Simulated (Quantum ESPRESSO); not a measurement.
Run report: WO2, single-point calculation (part 3 of 3)

WO2 (P4₂/mnm, 6 atoms in the cell); Kohn-Sham DFT of a periodic cell, PBE, DFT+U, SSSP 1.3 efficiency PBE, spin-polarised (Quantum ESPRESSO 7.5); cutoff 748.31 eV, 4×4×7 k-mesh, Gaussian smearing of 0.05 eV, collinear spins. The structure derives from an entry of the Crystallography Open Database.

Geometry of the input (Å; fractional positions):
```
4.8600  0.0000  0.0000
0.0000  4.8600  0.0000
0.0000  0.0000  2.7700
W  0.0000  0.0000  0.0000
W  0.5000  0.5000  0.5000
O  0.3000  0.3000  0.0000
O  0.2000  0.8000  0.5000
O  0.7000  0.7000  0.0000
O  0.8000  0.2000  0.5000
```

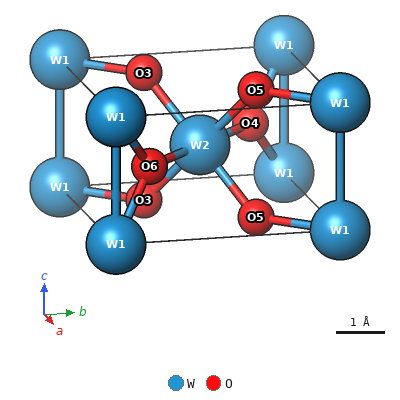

*The structure as given in the input (ball-and-stick view of the cell of the calculation, seen slightly off an axis; atoms are numbered from 1 in the order of the input). An atom can appear more than once, as a periodic image.*

**The program's output, continued**
```
   -60.7457 -60.7457 -25.1770 -25.1770 -25.0815 -25.0815 -24.7504 -24.7504
    -5.7460  -5.7460  -4.7804  -4.7804   6.0432   6.0432   7.3224   7.3224
     8.8128   8.8128   9.5493   9.5493   9.7235   9.7235  10.5314  10.5314
    14.0880  14.0880  15.5836  15.5836  17.6238  17.6238  20.2003  20.2003
    21.3612  21.3612  23.0760  23.0760  24.7037  24.7037  27.2222

          k = 0.2500-0.5000 0.5013 (  3052 PWs)   bands (ev):

   -60.7223 -60.7223 -25.1836 -25.1836 -25.0974 -25.0974 -25.0281 -25.0281
    -5.2913  -5.2913  -4.9103  -4.9103   6.5912   6.5912   7.1309   7.1309
     7.9766   7.9766   9.1946   9.1946   9.8358   9.8358  10.6551  10.6551
    14.9955  14.9955  15.7772  15.7772  17.0615  17.0615  20.2305  20.2305
    21.9818  21.9818  23.8151  23.8151  25.3798  25.3798  27.7891

          k = 0.2500-0.5000 0.7519 (  3050 PWs)   bands (ev):

   -60.7020 -60.7020 -25.5019 -25.5019 -25.0528 -25.0528 -24.9783 -24.9783
    -5.4364  -5.4364  -4.4859  -4.4859   6.1559   6.1559   7.0773   7.0773
     7.9021   7.9021   9.0645   9.0645  10.1484  10.1484  10.7370  10.7370
    14.6630  14.6630  16.6651  16.6651  17.6445  17.6445  20.3029  20.3029
    22.8894  22.8894  23.9386  23.9386  25.0562  25.0562  27.2715

          k =-0.5000-0.5000 0.0000 (  3024 PWs)   bands (ev):

   -60.7542 -60.7542 -25.2335 -25.2335 -25.0803 -25.0803 -24.5539 -24.5539
    -6.0587  -6.0587  -4.5738  -4.5738   5.2444   5.2444   8.1527   8.1527
     8.9347   8.9347   9.2556   9.2556  10.3946  10.3946  10.9550  10.9550
    12.7419  12.7419  15.6349  15.6349  18.0275  18.0275  19.7307  19.7307
    22.1723  22.1723  22.7114  22.7114  24.1534  24.1534  25.5066

          k =-0.5000-0.5000 0.2506 (  3048 PWs)   bands (ev):

   -60.7451 -60.7451 -25.1967 -25.1967 -25.0619 -25.0619 -24.7509 -24.7509
    -5.7845  -5.7845  -4.7211  -4.7211   5.7328   5.7328   7.3389   7.3389
     9.4502   9.4502   9.7570   9.7570   9.8031   9.8031  10.1838  10.1838
    13.6478  13.6478  15.3844  15.3844  17.6935  17.6935  20.2507  20.2507
    21.6253  21.6253  23.3488  23.3488  24.3228  24.3228  26.9150

          k =-0.5000-0.5000 0.5013 (  3032 PWs)   bands (ev):

   -60.7221 -60.7221 -25.1753 -25.1753 -25.1158 -25.1158 -25.0178 -25.0178
    -5.1528  -5.1528  -5.0541  -5.0541   6.7678   6.7678   6.7883   6.7883
     8.1725   8.1725   9.1548   9.1548   9.9509   9.9509  10.6807  10.6807
    15.1851  15.1851  15.3927  15.3927  16.8707  16.8707  20.9397  20.9397
    21.7204  21.7204  23.7865  23.7865  24.6032  24.6032  27.8268

          k =-0.5000-0.5000 0.7519 (  3060 PWs)   bands (ev):

   -60.7021 -60.7021 -25.4990 -25.4990 -25.0561 -25.0561 -24.9772 -24.9772
    -5.3206  -5.3206  -4.6229  -4.6229   6.6558   6.6558   6.7819   6.7819
     8.0591   8.0591   8.3077   8.3077  10.4490  10.4490  10.8846  10.8846
    15.2141  15.2141  16.1084  16.1084  17.5492  17.5492  20.9264  20.9264
    22.3427  22.3427  23.8117  23.8117  24.2693  24.2693  26.9037

 ------ SPIN DOWN ----------

          k = 0.0000 0.0000 0.0000 (  3065 PWs)   bands (ev):

   -60.7593 -60.7534 -25.2244 -25.2244 -25.0870 -25.0870 -24.5657 -24.5424
    -6.7188  -5.5072  -4.4900  -4.4900   4.7752   5.6988   6.8603   8.1918
     8.1918   9.0603   9.0603  10.5660  11.0050  11.0050  11.2950  11.5326
    12.6924  12.8771  15.6082  15.6082  16.1278  18.5768  18.7665  19.2242
    22.1875  22.1875  23.0677  23.2941  23.2941  26.1477  26.7405

          k = 0.0000 0.0000 0.2506 (  3033 PWs)   bands (ev):

   -60.7486 -60.7439 -25.1880 -25.1880 -25.0681 -25.0681 -24.7604 -24.7425
    -6.3976  -5.2784  -4.6408  -4.6408   5.3334   6.1452   7.1340   7.5417
     7.5417   9.4206   9.7355   9.7355  10.0782  10.5939  10.5939  11.5465
    13.5701  13.7401  15.5042  15.5042  15.8959  18.9058  19.2583  19.3636
    21.8636  21.8636  23.0557  24.7318  24.7318  26.3005  26.7856

          k = 0.0000 0.0000 0.5013 (  3020 PWs)   bands (ev):

   -60.7238 -60.7213 -25.1801 -25.1719 -25.1103 -25.1103 -25.0215 -25.0215
    -5.6291  -4.9872  -4.9872  -4.7985   6.6613   7.0763   7.1337   7.1337
     7.7015   7.9215   8.3282   9.4876   9.4876  10.2373  10.2373  11.3183
    15.3376  15.3425  15.5834  15.5949  15.5949  18.0384  20.0703  20.4981
    22.1160  22.1160  23.2349  26.1533  26.7806  27.0572  27.0572

          k = 0.0000 0.0000 0.7519 (  3040 PWs)   bands (ev):

   -60.7027 -60.7019 -25.5007 -25.4990 -25.0552 -25.0552 -24.9770 -24.9770
    -5.2732  -5.2732  -4.8576  -4.5381   6.6410   6.7794   7.3338   7.3338
     7.8486   8.0834   8.3999   8.3999   9.1041  10.2815  10.2815  10.4082
    15.7492  15.7492  15.9275  16.9044  17.3754  17.5962  20.1562  20.1983
    22.8017  22.8017  24.2126  25.1809  27.4689  27.5190  27.7911

          k = 0.0000 0.2500 0.0000 (  3056 PWs)   bands (ev):

   -60.7584 -60.7543 -25.2066 -25.2052 -25.1065 -25.1049 -24.5623 -24.5458
    -6.4989  -5.5625  -4.6674  -4.5791   5.2342   5.9381   7.2161   8.2334
     8.2428   8.5616   8.7385   9.8976  10.5137  10.7458  11.0178  11.3842
    13.2418  13.3724  15.8575  15.8927  16.6198  18.7276  19.2728  19.4031
    21.9293  21.9537  22.2657  22.7884  23.5428  25.7720  26.6354

          k = 0.0000 0.2500 0.2506 (  3044 PWs)   bands (ev):

   -60.7479 -60.7446 -25.1720 -25.1701 -25.0870 -25.0850 -24.7572 -24.7443
    -6.1964  -5.3133  -4.8069  -4.7098   5.7239   6.3975   7.2363   7.3986
     7.7919   9.2020   9.2468   9.6240   9.6581  10.2688  10.5313  11.3159
    14.0439  14.1820  15.5090  15.6345  16.5352  18.5073  19.5940  19.7601
    21.4496  21.7790  22.5615  23.8881  24.6955  26.1820  26.9233

          k = 0.0000 0.2500 0.5013 (  3025 PWs)   bands (ev):

   -60.7234 -60.7216 -25.1874 -25.1798 -25.0964 -25.0918 -25.0319 -25.0291
    -5.5517  -5.1349  -4.9410  -4.7701   6.4898   6.8618   7.1320   7.4581
     7.7849   7.9221   8.3794   9.6378   9.7703   9.8669  10.1296  11.1988
    14.8574  15.3142  15.7035  15.7673  16.4801  17.8208  20.0081  20.0130
    21.8370  22.6723  22.9780  25.0536  26.5794  26.6923  27.4232

          k = 0.0000 0.2500 0.7519 (  3045 PWs)   bands (ev):

   -60.7024 -60.7016 -25.5030 -25.5017 -25.0524 -25.0520 -24.9782 -24.9780
    -5.4416  -5.4079  -4.6091  -4.4142   6.1884   6.3274   7.0286   7.1614
     8.0224   8.2519   8.9261   9.2713   9.6468   9.9124  10.0228  10.6621
    14.7546  15.1068  16.6290  17.0637  17.5188  17.7184  19.9167  20.1444
    22.7340  23.3391  23.8615  24.9939  26.6005  27.1347  27.1497

          k = 0.0000-0.5000 0.0000 (  3026 PWs)   bands (ev):

   -60.7563 -60.7563 -25.1733 -25.1733 -25.1384 -25.1384 -24.5540 -24.5540
    -5.9664  -5.9664  -4.7362  -4.7362   6.0352   6.0352   8.1012   8.1012
     8.2876   8.2876   8.3254   8.3254  10.6085  10.6085  10.9320  10.9320
    13.6746  13.6746  16.1452  16.1452  17.6519  17.6519  20.6436  20.6436
    21.2128  21.2128  21.6853  21.6853  24.4547  24.4547  27.0313

          k = 0.0000-0.5000 0.2506 (  3026 PWs)   bands (ev):

   -60.7463 -60.7463 -25.1353 -25.1353 -25.1227 -25.1227 -24.7500 -24.7500
    -5.7015  -5.7015  -4.8452  -4.8452   6.5161   6.5161   7.2057   7.2057
     8.3939   8.3939   9.1650   9.1650   9.5786   9.5786  10.9311  10.9311
    14.4087  14.4087  15.8420  15.8420  17.5442  17.5442  20.0595  20.0595
    21.2644  21.2644  22.7268  22.7268  25.1987  25.1987  27.3195

          k = 0.0000-0.5000 0.5013 (  3068 PWs)   bands (ev):

   -60.7224 -60.7224 -25.1897 -25.1897 -25.0730 -25.0730 -25.0461 -25.0461
    -5.3635  -5.3635  -4.8335  -4.8335   6.6456   6.6456   7.0931   7.0931
     8.0516   8.0516   9.0438   9.0438   9.8314   9.8314  10.5880  10.5880
    14.8601  14.8601  16.1833  16.1833  17.2503  17.2503  19.5928  19.5928
    22.1882  22.1882  23.8591  23.8591  26.5560  26.5560  27.6809

          k = 0.0000-0.5000 0.7519 (  3040 PWs)   bands (ev):

   -60.7017 -60.7017 -25.5048 -25.5048 -25.0492 -25.0492 -24.9793 -24.9793
    -5.5266  -5.5266  -4.3742  -4.3742   5.9798   5.9798   6.7801   6.7801
     8.8228   8.8228   9.0868   9.0868   9.7326   9.7326  10.6337  10.6337
    14.3142  14.3142  17.0226  17.0226  17.7722  17.7722  19.8155  19.8155
    23.2272  23.2272  24.2456  24.2456  26.6424  26.6427  26.7527

          k = 0.2500 0.2500 0.0000 (  3033 PWs)   bands (ev):

   -60.7574 -60.7543 -25.2288 -25.1739 -25.1380 -25.0835 -24.5598 -24.5482
    -6.3609  -5.6731  -4.7555  -4.5326   5.1773   6.1206   7.5362   8.1005
     8.1723   8.2877   9.1214   9.9810  10.2219  10.5317  11.0186  11.2579
    12.7663  13.6729  15.6207  16.1466  17.0597  18.5240  19.0989  20.6192
    21.3430  21.6848  22.1797  23.1680  23.2993  25.3840  25.9444

          k = 0.2500 0.2500 0.2506 (  3028 PWs)   bands (ev):

   -60.7472 -60.7448 -25.1922 -25.1361 -25.1220 -25.0649 -24.7551 -24.7461
    -6.0678  -5.4172  -4.8734  -4.6815   5.6699   6.6372   7.1807   7.2607
     8.0934   8.9767   9.3194   9.6313   9.7440  10.3396  10.4053  11.0034
    13.6423  14.4162  15.3501  15.8722  16.9249  18.2639  19.6832  19.9861
    21.7308  21.7634  22.2650  23.8911  24.1002  25.6859  26.9811

          k = 0.2500 0.2500 0.5013 (  3036 PWs)   bands (ev):

   -60.7230 -60.7217 -25.1883 -25.1775 -25.1128 -25.0724 -25.0463 -25.0196
    -5.4762  -5.1114  -5.0207  -4.7923   6.5275   6.8838   6.9714   7.1684
     7.7719   8.3123   8.6341   9.5110   9.5621  10.1287  10.1344  11.1142
    14.8953  15.1308  15.3807  16.2378  16.6248  17.5987  19.5371  20.6049
    21.9521  22.5522  22.9631  24.6279  25.3706  26.1956  27.7439

          k = 0.2500 0.2500 0.7519 (  3055 PWs)   bands (ev):

   -60.7024 -60.7015 -25.5043 -25.5000 -25.0555 -25.0492 -24.9793 -24.9770
    -5.5292  -5.2969  -4.6768  -4.3558   6.0096   6.5920   6.8991   6.9912
     7.8109   8.3207   9.0188   9.3590   9.7631   9.8435  10.3186  10.8415
    14.5670  15.1944  16.2530  17.1399  17.5089  17.7798  19.6731  20.6976
    22.6822  23.2983  23.4871  24.9699  25.0529  25.9157  27.3431

          k = 0.2500-0.5000 0.0000 (  3014 PWs)   bands (ev):

   -60.7554 -60.7554 -25.2119 -25.2119 -25.1007 -25.1007 -24.5540 -24.5540
    -6.0161  -6.0161  -4.6523  -4.6523   5.5792   5.5792   8.2169   8.2169
     8.3567   8.3567   9.0578   9.0578  10.5377  10.5377  10.7805  10.7805
    13.2856  13.2856  15.8875  15.8875  17.8568  17.8568  19.9770  19.9770
    21.9340  21.9340  22.1597  22.1597  24.2500  24.2500  26.2026

          k = 0.2500-0.5000 0.2506 (  3026 PWs)   bands (ev):

   -60.7457 -60.7457 -25.1768 -25.1768 -25.0813 -25.0813 -24.7505 -24.7505
    -5.7461  -5.7461  -4.7805  -4.7805   6.0431   6.0431   7.3223   7.3223
     8.8132   8.8132   9.5493   9.5493   9.7234   9.7234  10.5313  10.5313
    14.0874  14.0874  15.5829  15.5829  17.6261  17.6261  20.2004  20.2004
    21.3612  21.3612  23.0760  23.0760  24.7038  24.7038  27.2221

          k = 0.2500-0.5000 0.5013 (  3052 PWs)   bands (ev):

   -60.7222 -60.7222 -25.1836 -25.1836 -25.0972 -25.0972 -25.0279 -25.0279
    -5.2914  -5.2914  -4.9105  -4.9105   6.5912   6.5912   7.1307   7.1307
     7.9765   7.9765   9.1945   9.1945   9.8359   9.8359  10.6550  10.6550
    14.9952  14.9952  15.7768  15.7768  17.0637  17.0637  20.2306  20.2306
    21.9818  21.9818  23.8151  23.8151  25.3798  25.3798  27.7893

          k = 0.2500-0.5000 0.7519 (  3050 PWs)   bands (ev):

   -60.7019 -60.7019 -25.5020 -25.5020 -25.0526 -25.0526 -24.9781 -24.9781
    -5.4365  -5.4365  -4.4860  -4.4860   6.1556   6.1556   7.0773   7.0773
     7.9020   7.9020   9.0644   9.0644  10.1485  10.1485  10.7369  10.7369
    14.6634  14.6634  16.6669  16.6669  17.6440  17.6440  20.3029  20.3029
    22.8894  22.8894  23.9387  23.9387  25.0562  25.0562  27.2716

          k =-0.5000-0.5000 0.0000 (  3024 PWs)   bands (ev):

   -60.7541 -60.7541 -25.2334 -25.2334 -25.0801 -25.0801 -24.5540 -24.5540
    -6.0588  -6.0588  -4.5739  -4.5739   5.2443   5.2443   8.1527   8.1527
     8.9345   8.9345   9.2563   9.2563  10.3945  10.3945  10.9549  10.9549
    12.7413  12.7413  15.6341  15.6341  18.0298  18.0298  19.7307  19.7307
    22.1724  22.1724  22.7114  22.7114  24.1534  24.1534  25.5064

          k =-0.5000-0.5000 0.2506 (  3048 PWs)   bands (ev):

   -60.7450 -60.7450 -25.1965 -25.1965 -25.0618 -25.0618 -24.7510 -24.7510
    -5.7846  -5.7846  -4.7212  -4.7212   5.7327   5.7327   7.3389   7.3389
     9.4508   9.4508   9.7568   9.7568   9.8029   9.8029  10.1837  10.1837
    13.6473  13.6473  15.3837  15.3837  17.6959  17.6959  20.2507  20.2507
    21.6254  21.6254  23.3488  23.3488  24.3228  24.3228  26.9148

          k =-0.5000-0.5000 0.5013 (  3032 PWs)   bands (ev):

   -60.7220 -60.7220 -25.1754 -25.1754 -25.1157 -25.1157 -25.0177 -25.0177
    -5.1529  -5.1529  -5.0542  -5.0542   6.7678   6.7678   6.7881   6.7881
     8.1722   8.1722   9.1546   9.1546   9.9513   9.9513  10.6806  10.6806
    15.1845  15.1845  15.3922  15.3922  16.8733  16.8733  20.9397  20.9397
    21.7205  21.7205  23.7865  23.7865  24.6031  24.6031  27.8270

          k =-0.5000-0.5000 0.7519 (  3060 PWs)   bands (ev):

   -60.7021 -60.7021 -25.4991 -25.4991 -25.0559 -25.0559 -24.9770 -24.9770
    -5.3207  -5.3207  -4.6231  -4.6231   6.6556   6.6556   6.7816   6.7816
     8.0590   8.0590   8.3077   8.3077  10.4491  10.4491  10.8844  10.8844
    15.2134  15.2134  16.1112  16.1112  17.5487  17.5487  20.9264  20.9264
    22.3428  22.3428  23.8118  23.8118  24.2692  24.2692  26.9038

     the spin up/dw Fermi energies are    15.3509   15.3504 ev

!    total energy              =    -484.06419746 Ry
     estimated scf accuracy    <       0.00000017 Ry
     smearing contrib. (-TS)   =      -0.00049335 Ry
     internal energy E=F+TS    =    -484.06370411 Ry

     The total energy is F=E-TS. E is the sum of the following terms:
     one-electron contribution =    -105.37679469 Ry
     hartree contribution      =      82.73366871 Ry
     xc contribution           =    -112.55684481 Ry
     ewald contribution        =    -311.82694786 Ry
     Hubbard energy            =       0.99635393 Ry
     one-center paw contrib.   =     -38.03313938 Ry

     total magnetization       =    -0.00 Bohr mag/cell
     absolute magnetization    =     0.00 Bohr mag/cell

     convergence has been achieved in  23 iterations

     negative rho (up, down):  6.972E-02 6.971E-02

     Forces acting on atoms (cartesian axes, Ry/au):

     atom    1 type  1   force =     0.00000000    0.00000000    0.00000000
     atom    2 type  1   force =     0.00000000    0.00000000    0.00000000
     atom    3 type  2   force =    -0.12505369   -0.12505369    0.00000000
     atom    4 type  2   force =     0.12505369   -0.12505369   -0.00000000
     atom    5 type  2   force =     0.12505369    0.12505369    0.00000000
     atom    6 type  2   force =    -0.12505369    0.12505369   -0.00000000

     Total force =     0.353705     Total SCF correction =     0.000006

     Computing stress (Cartesian axis) and pressure

     negative rho (up, down):  6.972E-02 6.971E-02
          total   stress  (Ry/bohr**3)                   (kbar)     P=      259.86
   0.00168993   0.00000000   0.00000000          248.60        0.00        0.00
   0.00000000   0.00168993   0.00000000            0.00      248.60        0.00
   0.00000000   0.00000000   0.00191958            0.00        0.00      282.38

=------------------------------------------------------------------------------=
   JOB DONE.
=------------------------------------------------------------------------------=
```

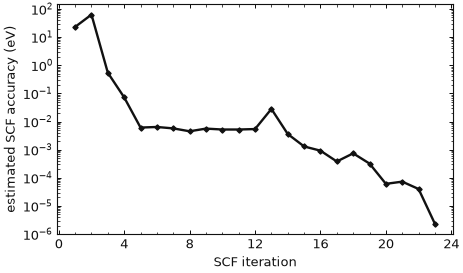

*Convergence of the self-consistent field: estimated SCF accuracy against the iteration.*

The field takes 23 iterations in all.

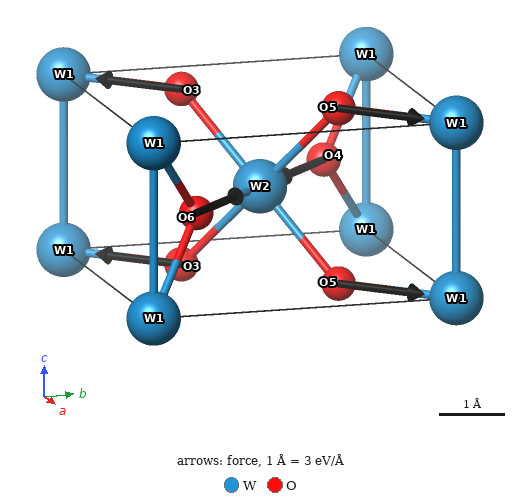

*Forces on the atoms as black arrows (ball-and-stick view of the cell of the calculation, seen slightly off an axis; atoms are numbered from 1 in the order of the input).*

The largest act on all 4 O atoms (4.55 eV/Å). The geometry is not a stationary point of this energy.

The PBE+U single point behind this (6 atoms in its input) took 2.1 min on 2 MPI ranks of Arm Neoverse V2. Command: `OMP_NUM_THREADS=1 mpirun -n 2 pw.x -nk 2 -in pw.in > pw.out`. The host was shared with other jobs, which can slow a run.
